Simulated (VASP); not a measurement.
**Ti: geometry relaxation**

System: Ti (P6/mmm, 3 atoms in the cell).
Method: Kohn-Sham DFT of a periodic cell, PBE, VASP PAW PBE potentials, recommended, no spin polarisation (VASP 6.6.1).

The structure derives from a Materials Project entry. It belongs to a series of runs on one base structure; here: strain = -0.02.

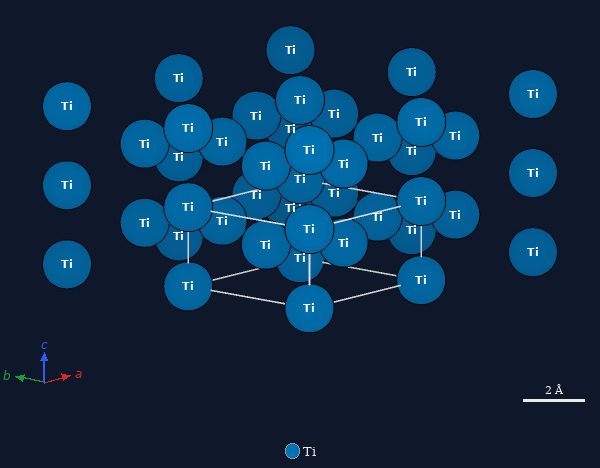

The input geometry (spheres-only view of the cell of the calculation, repeated 2 × 2 × 2, seen at an oblique angle).

**INCAR**
```
  PREC = Accurate
  ENCUT = 520
  EDIFF = 1E-7
  ISMEAR = -1
  SIGMA = 0.05
  LREAL = False
  LASPH = True
  NELM = 80
  ALGO = Normal
  ISIF = 2
  LWAVE = False
  LCHARG = False
  GGA = PE
  IBRION = 2
  NSW = 60
  EDIFFG = -0.005
```

**KPOINTS**
```
Automatic mesh
0
Gamma
  7 7 9
```

**POSCAR**
```
Ti
1.0
    4.4760273340      0.0000000000      0.0000000000
   -2.2380136670      3.8763533793      0.0000000000
    0.0000000000      0.0000000000      2.8262442700
Ti
3
Direct
    0.6666666667      0.3333333333      0.5000000000
    0.3333333333      0.6666666667      0.5000000000
    0.0000000000      0.0000000000      0.0000000000
```

Machine: 1 thread of Intel Xeon (Granite Rapids), 96 GiB of memory available, shared host.

Run as:
```bash
cat potpaw_PBE.64/Ti_sv/POTCAR > POTCAR
mpirun -np 1 vasp_std > vasp.out
```

**OSZICAR**
```
N       E                     dE             d eps       ncg     rms          rms(c)
DAV:   1     0.427087618388E+03    0.42709E+03   -0.18954E+04  1760   0.206E+03
DAV:   2     0.243815293375E+02   -0.40271E+03   -0.39845E+03  1772   0.572E+02
DAV:   3    -0.218957658847E+02   -0.46277E+02   -0.45294E+02  3348   0.163E+02
DAV:   4    -0.262312404519E+02   -0.43355E+01   -0.42821E+01  2730   0.418E+01
DAV:   5    -0.264054438658E+02   -0.17420E+00   -0.17112E+00  2738   0.761E+00    0.156E+01
DAV:   6    -0.234669342069E+02    0.29385E+01   -0.10647E+01  2256   0.361E+01    0.415E+00
DAV:   7    -0.234676327354E+02   -0.69853E-03   -0.15230E+00  2624   0.108E+01    0.270E+00
DAV:   8    -0.234830000237E+02   -0.15367E-01   -0.61594E-01  2712   0.936E+00    0.246E+00
DAV:   9    -0.235102243798E+02   -0.27224E-01   -0.67914E-01  2436   0.835E+00    0.115E+00
DAV:  10    -0.234874176086E+02    0.22807E-01   -0.13834E-01  2424   0.454E+00    0.113E-01
DAV:  11    -0.234880533904E+02   -0.63578E-03   -0.10782E-02  2534   0.955E-01    0.136E-01
DAV:  12    -0.234881736315E+02   -0.12024E-03   -0.88510E-04  2240   0.358E-01    0.328E-02
DAV:  13    -0.234881621783E+02    0.11453E-04   -0.17799E-04  2798   0.105E-01    0.152E-02
DAV:  14    -0.234881606615E+02    0.15168E-05   -0.16749E-05  2274   0.552E-02    0.510E-03
DAV:  15    -0.234881605058E+02    0.15568E-06   -0.12001E-06  2740   0.981E-03    0.274E-03
DAV:  16    -0.234881608638E+02   -0.35805E-06   -0.67975E-07  2152   0.702E-03    0.375E-04
DAV:  17    -0.234881609035E+02   -0.39702E-07   -0.40150E-08  1150   0.249E-03
   1 F= -.23488161E+02 E0= -.23476965E+02  d E =-.234882E+02
```

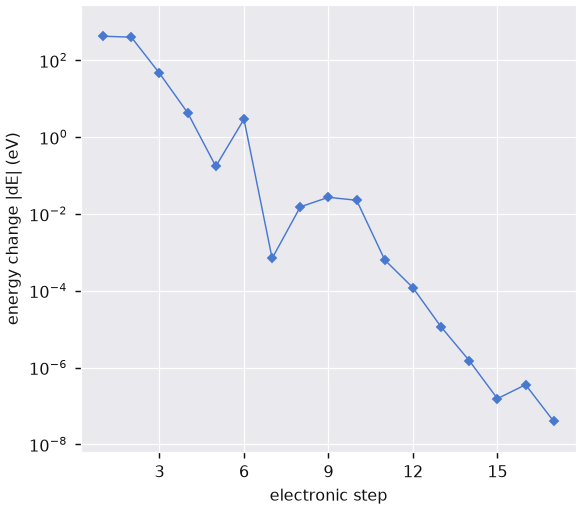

Convergence of the self-consistent field: energy change |dE| against the electronic step. It takes 17 electronic steps. The density is held fixed in the first few steps, and dE rises again when its update begins.

**Parts of OUTCAR**
```
PREC = Accurate
   ENCUT = 520
   EDIFF = 1E-7
   ISMEAR = -1
   LREAL = False
   LASPH = True
   NELM = 80
   ISIF = 2
   GGA = PE
   IBRION = 2
   NSW = 60
   EDIFFG = -0.005

 ion  position               nearest neighbor table
   1  0.667  0.333  0.500-   2 2.58   2 2.58   2 2.58
   2  0.333  0.667  0.500-   1 2.58   1 2.58   1 2.58
   3  0.000  0.000  0.000-

  LATTYP: Found a hexagonal cell.
 ALAT       =     4.4760273340
 C/A-ratio  =     0.6314180096

  Lattice vectors:

 A1 = (   4.4760273340,   0.0000000000,   0.0000000000)
 A2 = (  -2.2380136670,   3.8763533793,   0.0000000000)
 A3 = (   0.0000000000,   0.0000000000,   2.8262442700)

Analysis of symmetry for initial positions (statically):
=====================================================================
 Subroutine PRICEL returns:
 Original cell was already a primitive cell.

 Routine SETGRP: Setting up the symmetry group for a
 hexagonal supercell.

 Subroutine GETGRP returns: Found 24 space group operations
 (whereof 24 operations were pure point group operations)
 out of a pool of 24 trial point group operations.

The static configuration has the point symmetry D_6h.

Analysis of symmetry for dynamics (positions and initial velocities):
=====================================================================
 Subroutine PRICEL returns:
 Original cell was already a primitive cell.

 Routine SETGRP: Setting up the symmetry group for a
 hexagonal supercell.

 Subroutine GETGRP returns: Found 24 space group operations
 (whereof 24 operations were pure point group operations)
 out of a pool of 24 trial point group operations.

The dynamic configuration has the point symmetry D_6h.

 Subroutine INISYM returns: Found 24 space group operations
 (whereof 24 operations are pure point group operations),
 and found     1 'primitive' translations

----------------------------------------------------------------------------------------

                                     Primitive cell

  volume of cell :      49.0372

  direct lattice vectors                    reciprocal lattice vectors
     4.476027334  0.000000000  0.000000000     0.223412398  0.128987208  0.000000000
    -2.238013667  3.876353379  0.000000000     0.000000000  0.257974416  0.000000000
     0.000000000  0.000000000  2.826244270     0.000000000  0.000000000  0.353826458

  length of vectors
     4.476027334  4.476027334  2.826244270     0.257974416  0.257974416  0.353826458

  position of ions in fractional coordinates (direct lattice)
     0.666666667  0.333333333  0.500000000
     0.333333333  0.666666667  0.500000000
     0.000000000  0.000000000  0.000000000

  ion indices of the primitive-cell ions
   primitive index   ion index
                 1           1
                 2           2
                 3           3

----------------------------------------------------------------------------------------

 KPOINTS: Automatic mesh

Automatic generation of k-mesh.
 Grid dimensions read from file:
 generate k-points for:    7    7    9

 Generating k-lattice:

  Cartesian coordinates                     Fractional coordinates (reciprocal lattice)
     0.031916057  0.018426744  0.000000000     0.142857143 -0.000000000  0.000000000
     0.000000000  0.036853488  0.000000000     0.000000000  0.142857143  0.000000000
     0.000000000  0.000000000  0.039314051     0.000000000  0.000000000  0.111111111

  Length of vectors
     0.036853488  0.036853488  0.039314051

  Shift w.r.t. Gamma in fractional coordinates (k-lattice)
     0.000000000  0.000000000  0.000000000

 Subroutine IBZKPT returns following result:
 ===========================================

 Found     40 irreducible k-points:

 Following reciprocal coordinates:
            Coordinates               Weight
  0.000000  0.000000  0.000000      1.000000
  0.142857  0.000000  0.000000      6.000000
  0.285714 -0.000000  0.000000      6.000000
  0.428571  0.000000  0.000000      6.000000
  0.142857  0.142857  0.000000      6.000000
  0.285714  0.142857  0.000000     12.000000
  0.428571  0.142857  0.000000      6.000000
  0.285714  0.285714  0.000000      6.000000
  0.000000  0.000000  0.111111      2.000000
  0.142857  0.000000  0.111111     12.000000
  0.285714 -0.000000  0.111111     12.000000
  0.428571  0.000000  0.111111     12.000000
  0.142857  0.142857  0.111111     12.000000
  0.285714  0.142857  0.111111     24.000000
  0.428571  0.142857  0.111111     12.000000
  0.285714  0.285714  0.111111     12.000000
  0.000000  0.000000  0.222222      2.000000
  0.142857  0.000000  0.222222     12.000000
  0.285714 -0.000000  0.222222     12.000000
  0.428571  0.000000  0.222222     12.000000
  0.142857  0.142857  0.222222     12.000000
  0.285714  0.142857  0.222222     24.000000
  0.428571  0.142857  0.222222     12.000000
  0.285714  0.285714  0.222222     12.000000
 [... further k-points ...]
   k-points           NKPTS =     40   k-points in BZ     NKDIM =     40   number of bands    NBANDS=     22
   number of dos      NEDOS =    301   number of ions     NIONS =      3
   total plane-waves  NPLWV =  31104
   dimension x,y,z NGX =    36 NGY =   36 NGZ =   24
   dimension x,y,z NGXF=    72 NGYF=   72 NGZF=   48
   ions per type =               3
   NGX,Y,Z   is equivalent  to a cutoff of  13.37, 13.37, 14.12 a.u.
   NGXF,Y,Z  is equivalent  to a cutoff of  26.74, 26.74, 28.23 a.u.
 SYSTEM =  unknown system
   PREC   = accura    normal or accurate (medium, high low for compatibility)
   ISTART =      0    job   : 0-new  1-cont  2-samecut
   ICHARG =      2    charge: 1-file 2-atom 10-const
   ISPIN  =      1    spin polarized calculation?
   LNONCOLLINEAR =      F non collinear calculations
   LSORBIT =      F    spin-orbit coupling
   LASPH  =      T    aspherical Exc in radial PAW
   ENCUT  =  520.0 eV  38.22 Ry    6.18 a.u.   8.32  8.32  5.25*2*pi/ulx,y,z
   NELM   =     80;   NELMIN=  2; NELMDL= -5     # of ELM steps
   EDIFF  = 0.1E-06   stopping-criterion for ELM
   LREAL  =      F    real-space projection
   EDIFFG = -.5E-02   stopping-criterion for IOM
   NSW    =     60    number of steps for IOM
   IBRION =      2    ionic relax: 0-MD 1-quasi-New 2-CG
   NFREE  =      1    steps in history (QN), initial steepest desc. (CG)
   ISIF   =      2    stress and relaxation
   ISYM   =      2    0-nonsym 1-usesym 2-fastsym
   POTIM  = 0.5000    time-step for ionic-motion
   TEBEG  =    0.0;   TEEND  =   0.0 temperature during run
   PSTRESS=    0.0 pullay stress
   NELECT =      36.0000    total number of electrons
   NUPDOWN=      -1.0000    fix difference up-down
   EMIN   =  10.00;   EMAX   =-10.00  energy-range for DOS
   EFERMI =   0.00;   METHOD = LEGACY
   ISMEAR =    -1;   SIGMA  =   0.05  broadening in eV -4-tet -1-fermi 0-gaus
   EFERMI_NEDOS =   21; number of points for ismear=-14 and -15
   IALGO  =     38    algorithm
   IMIX   =      4    mixing-type and parameters
     AMIX     =   0.40;   BMIX     =  1.00
     AMIX_MAG =   1.60;   BMIX_MAG =  1.00
  volume/ion in A,a.u.               =      16.35       110.31
  Fermi-wavevector in a.u.,A,eV,Ry     =   1.476841  2.790825 29.675113  2.181059
  Thomas-Fermi vector in A             =   2.591318
   LORBIT       =      0    0 simple, 1 ext, 2 COOP (PROOUT), +10 PAW based schemes
   GGA     = PE    functional components
   LHFCALC =     F    Hartree Fock is set to
   AEXX    =    0.0000 exact exchange contribution
   IVDW    =     0    specifies the selected vdW correction
   LEPSILON=     F    determine dielectric tensor
   LRPA    =     F    only Hartree local field effects (RPA)
 conjugate gradient relaxation of ions
 non-spin polarized calculation
  energy-cutoff  :      520.00
  volume of cell :       49.04
 maximum number of plane-waves:      1338
 NGX is ok and might be reduce to    36
   NGX = 17   NGY = 17   NGZ = 11

 number of electron      36.0000009 magnetization

 Free energy of the ion-electron system (eV)
  ---------------------------------------------------
  ext. energy  EPLUGINS =         0.00000000
  ---------------------------------------------------
  free energy    TOTEN  =       -23.48816090 eV

  energy without entropy =      -23.46576985  energy(sigma->0) =      -23.47696538

 E-fermi :   8.8980     XC(G=0): -11.7849     alpha+bet :-17.1857

 val. band max:        8.8921746326   @ k =   0.4286   0.1429   0.2222
 cond. band min:       8.9599280987   @ k =   0.2857   0.2857   0.2222
 fundamental gap:      0.0677534661
 Fermi energy:         8.8980304452

 k-point     1 :       0.0000    0.0000    0.0000
  band No.  band energies     occupation
      1     -47.9249      2.00000
      2     -47.6623      2.00000
      3     -47.4591      2.00000
      4     -24.2563      2.00000
      5     -24.2563      2.00000
      6     -24.1872      2.00000
      7     -24.1872      2.00000
      8     -23.8560      2.00000
      9     -23.6267      2.00000
     10     -23.5311      2.00000
     11     -23.4732      2.00000
     12     -23.4732      2.00000
     13       2.6719      2.00000
     14       6.7921      2.00000
     15       8.1978      2.00000
     16       8.1978      2.00000
     17       8.2896      1.99999
     18       8.2896      1.99999
     19       8.9792      0.32948
     20       9.7154      0.00000
     21      10.2518      0.00000
     22      10.2518      0.00000

 k-point     2 :       0.1429    0.0000    0.0000
  band No.  band energies     occupation
      1     -47.9207      2.00000
      2     -47.6568      2.00000
      3     -47.4692      2.00000
      4     -24.3370      2.00000
      5     -24.3131      2.00000
      6     -24.1051      2.00000
      7     -24.0849      2.00000
      8     -23.8475      2.00000
      9     -23.6288      2.00000
     10     -23.5378      2.00000
     11     -23.5207      2.00000
     12     -23.4734      2.00000
     13       2.9227      2.00000
     14       6.8044      2.00000
     15       7.6114      2.00000
     16       8.0272      2.00000
     17       8.1161      2.00000
     18       8.7202      1.94455
     19       9.1908      0.00571
     20       9.7469      0.00000
     21      10.0854      0.00000
     22      10.2951      0.00000

 k-point     3 :       0.2857   -0.0000    0.0000
  band No.  band energies     occupation
      1     -47.9117      2.00000
      2     -47.6398      2.00000
      3     -47.4962      2.00000
      4     -24.4219      2.00000
      5     -24.3138      2.00000
      6     -24.0169      2.00000
      7     -23.9884      2.00000
      8     -23.8268      2.00000
      9     -23.6325      2.00000
     10     -23.6209      2.00000
     11     -23.5554      2.00000
     12     -23.4740      2.00000
     13       3.6318      2.00000
     14       6.5014      2.00000
     15       6.9445      2.00000
     16       7.8685      2.00000
     17       8.0862      2.00000
     18       9.1695      0.00873
     19       9.3152      0.00048
     20       9.6969      0.00000
     21       9.7311      0.00000
     22       9.9762      0.00000

 k-point     4 :       0.4286    0.0000    0.0000
  band No.  band energies     occupation
      1     -47.9049      2.00000
      2     -47.6163      2.00000
      3     -47.5273      2.00000
      4     -24.4695      2.00000
      5     -24.2453      2.00000
      6     -24.0162      2.00000
      7     -23.9667      2.00000
      8     -23.8086      2.00000
      9     -23.6649      2.00000
     10     -23.6329      2.00000
     11     -23.5737      2.00000
     12     -23.4745      2.00000
     13       4.6699      2.00000
     14       5.8213      2.00000
     15       6.2257      2.00000
     16       8.2551      1.99999
     17       8.3451      1.99997
     18       8.7880      1.80068
     19       9.0823      0.04899
     20       9.5724      0.00000
     21       9.8110      0.00000
     22      10.1234      0.00000

 k-point     5 :       0.1429    0.1429    0.0000
  band No.  band energies     occupation
      1     -47.9142      2.00000
      2     -47.6453      2.00000
      3     -47.4879      2.00000
      4     -24.3704      2.00000
      5     -24.3562      2.00000
      6     -24.0543      2.00000
      7     -23.9844      2.00000
      8     -23.8328      2.00000
      9     -23.6314      2.00000
     10     -23.5998      2.00000
     11     -23.5503      2.00000
     12     -23.4703      2.00000
     13       3.4012      2.00000
     14       6.6414      2.00000
     15       7.1004      2.00000
     16       7.7425      2.00000
     17       8.4978      1.99933
     18       8.7105      1.95405
     19       9.4547      0.00003
     20       9.6567      0.00000
     21       9.7902      0.00000
     22      10.1618      0.00000

 [... the levels of 18 k-points are left out ...]

 k-point    24 :       0.2857    0.2857    0.2222
  band No.  band energies     occupation
      1     -47.8799      2.00000
      2     -47.5704      2.00000
      3     -47.5293      2.00000
      4     -24.3300      2.00000
      5     -24.2695      2.00000
      6     -24.2140      2.00000
      7     -23.9370      2.00000
      8     -23.8398      2.00000
      9     -23.7862      2.00000
     10     -23.7583      2.00000
     11     -23.7253      2.00000
     12     -23.4309      2.00000
     13       5.8216      2.00000
     14       6.4517      2.00000
     15       6.7019      2.00000
     16       7.7996      2.00000
     17       8.5813      1.99646
     18       8.6555      1.98447
     19       8.9599      0.44958
     20       8.9999      0.23072
     21       9.7017      0.00000
     22       9.9193      0.00000

 [... further k-points ...]

------------------------ aborting loop because EDIFF is reached ----------------------------------------

  FORCE on cell =-STRESS in cart. coord.  units (eV):
  Direction    XX          YY          ZZ          XY          YZ          ZX
  --------------------------------------------------------------------------------------
  -------------------------------------------------------------------------------------
  Total        2.0638128      2.0638128      0.8516389      0.0000000      0.0000000      0.0000000
  in kB       67.4303021     67.4303021     27.8253290      0.0000000      0.0000000      0.0000000
  external PRESSURE =      54.2286444 kB  Pullay stress =       0.0000000 kB

 VOLUME and BASIS-vectors are now :
 -----------------------------------------------------------------------------
  energy-cutoff  :      520.00
  volume of cell :       49.04
      direct lattice vectors                 reciprocal lattice vectors
     4.476027334  0.000000000  0.000000000     0.223412398  0.128987208  0.000000000
    -2.238013667  3.876353379  0.000000000     0.000000000  0.257974416  0.000000000
     0.000000000  0.000000000  2.826244270     0.000000000  0.000000000  0.353826458

 POSITION                                       TOTAL-FORCE (eV/Angst)
 -----------------------------------------------------------------------------------
      2.23801      1.29212      1.41312         0.000000     -0.000000      0.000000
     -0.00000      2.58424      1.41312        -0.000000      0.000000     -0.000000
      0.00000      0.00000      0.00000        -0.000000      0.000000      0.000000
 -----------------------------------------------------------------------------------
    total drift:                                0.000000      0.000000     -0.000000

  FREE ENERGIE OF THE ION-ELECTRON SYSTEM (eV)
  ---------------------------------------------------
  free  energy   TOTEN  =       -23.4881609035 eV

  energy  without entropy=      -23.4657698502  energy(sigma->0) =      -23.47696538

 reached required accuracy - stopping structural energy minimisation
```

**CONTCAR**
```
Ti
   1.00000000000000
     4.4760273340000003    0.0000000000000000    0.0000000000000000
    -2.2380136670000002    3.8763533792999998    0.0000000000000000
     0.0000000000000000    0.0000000000000000    2.8262442700000001
  Ti
     3
Direct
     0.6666666667000030    0.3333333332999970    0.5000000000000000
     0.3333333332999970    0.6666666667000030    0.5000000000000000
     0.0000000000000000    0.0000000000000000    0.0000000000000000

  0.00000000E+00  0.00000000E+00  0.00000000E+00
  0.00000000E+00  0.00000000E+00  0.00000000E+00
  0.00000000E+00  0.00000000E+00  0.00000000E+00
```

**Summary**

- outcome: converged
- space group (tolerance 0.01 Å): P6/mmm (191)
- electrons treated: 36
- free energy: −23.4882 eV
- Fermi energy: 8.898 eV
- gap on the k-point mesh: none (metallic)
- pressure: 5.42 GPa
- final volume: 49.04 Å³
- largest force (length of the vector): under 0.001 eV/Å
- wall time: 26 s
- peak memory: 0.19 GiB
